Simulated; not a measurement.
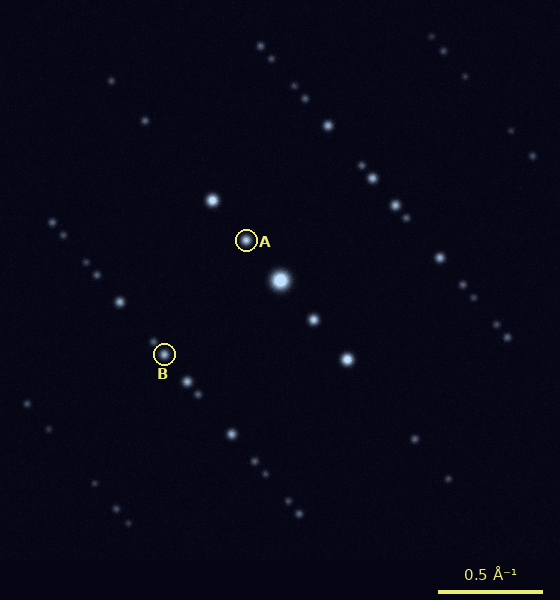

Simulated selected-area electron diffraction pattern (300 kV, kinematic approximation, thin crystal, B = 1 Å² for all atoms). Two individuals of a reflection twin are superposed (a geometric construction: whether this twin forms is not tested). Crystal: K, space group R-3m (No. 166), a = 4.72 Å, c = 34.44 Å (hexagonal axes), zone axis [131]. Structure: the geometry relaxed with DFT PBE, scalar-relativistic, plane waves, PAW.

```
K
1.0
     4.71943    0.00000    0.00000
    -2.35972    4.08715    0.00000
     0.00000    0.00000   34.44361
K
9
Direct
  0.00000 0.00000 0.00000
  0.00000 0.00000 0.77779
  0.33333 0.66667 0.88888
  0.66667 0.33333 0.33333
  0.66667 0.33333 0.11112
  0.00000 0.00000 0.22221
  0.33333 0.66667 0.66667
  0.33333 0.66667 0.44446
  0.66667 0.33333 0.55554
```

In the first individual spot A is -1 1 -2 and spot B is -2 -1 5.

### Find the twin plane.

(1-12). The spot positions of the combined pattern are mirror-symmetric about the row through 1 -1 2 (d = 3.977 Å), which both individuals share, while a single individual has only symmetry 2 without that mirror line. Friedel's law adds a mirror line at right angles, along which no low-index reflection lies.

### Which other reflections coincide?

Within the frame only the reflections of the common row coincide.

Cost: the PBE cell relaxation behind this (3 atoms in its input) took 1.8 min on one thread (processor not recorded). The program was a development build.
